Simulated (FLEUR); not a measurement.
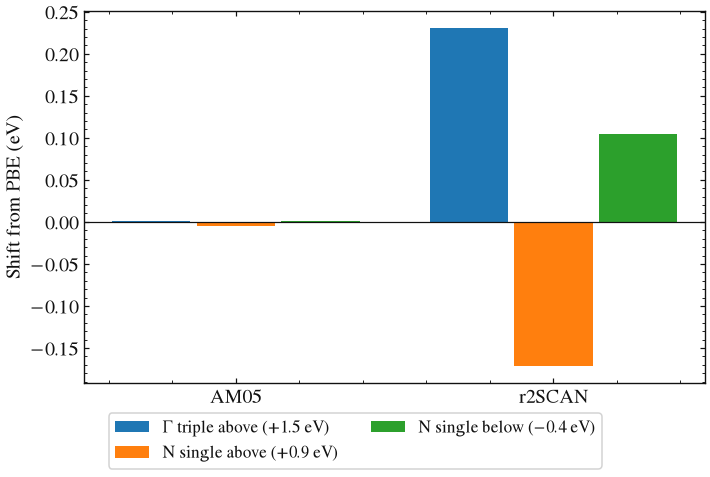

Levels near the Fermi level of bcc Hf, space group Im-3m (No. 229), 1 atom in the primitive cell (cubic a = 3.610 Å), a metal, by three methods on one cell, as shifts from PBE. Each level is counted from the Fermi level of its run and named by k point, degeneracy (spin aside) and side; the legend gives its PBE energy.

### Which method departs most from PBE, and how?

r2SCAN: it moves Γ triple above by +0.23 eV, N single above by −0.17 eV and N single below by +0.10 eV. At these levels the other method stays within 0.01 eV of PBE.

```
method  Γ triple above (eV)  N single above (eV)  N single below (eV)
  AM05                 1.48                 0.88                −0.42
   PBE                 1.48                 0.89                −0.42
r2SCAN                 1.71                 0.71                −0.32
```

Settings. AM05: all-electron, 10×10×10 k mesh, Fermi-Dirac smearing of 0.05 eV (FLEUR MaX-R8.1 (later development tree)). PBE: all-electron, 10×10×10 k mesh, Fermi-Dirac smearing of 0.05 eV (FLEUR). r2SCAN: all-electron, 10×10×10 k mesh, Fermi-Dirac smearing of 0.05 eV (FLEUR MaX-R8.1 (later development tree)). No run carries moments or holds spin-orbit coupling.

Spin-orbit coupling is left out, which matters for Hf. This isn't the form of Hf at room conditions, which is hcp. r2SCAN: the meta-GGA is that of a development version, with a GGA for the radial functions and cores and without core tails. The Fermi levels are those of this mesh and smearing.

Wall-clock times: AM05 band structure, 14 s on one thread of Intel Xeon Platinum 8488C (Sapphire Rapids); PBE band structure, 16 s on one thread of Arm Neoverse V1; r2SCAN band structure, 20 s on one thread of Arm Neoverse V2. Launch command: `inpgen -f crystal.txt -profile fastHighL; fleur_MPI; fleur_MPI (bands)`. This isn't a like-for-like benchmark. The hosts were shared with other jobs.
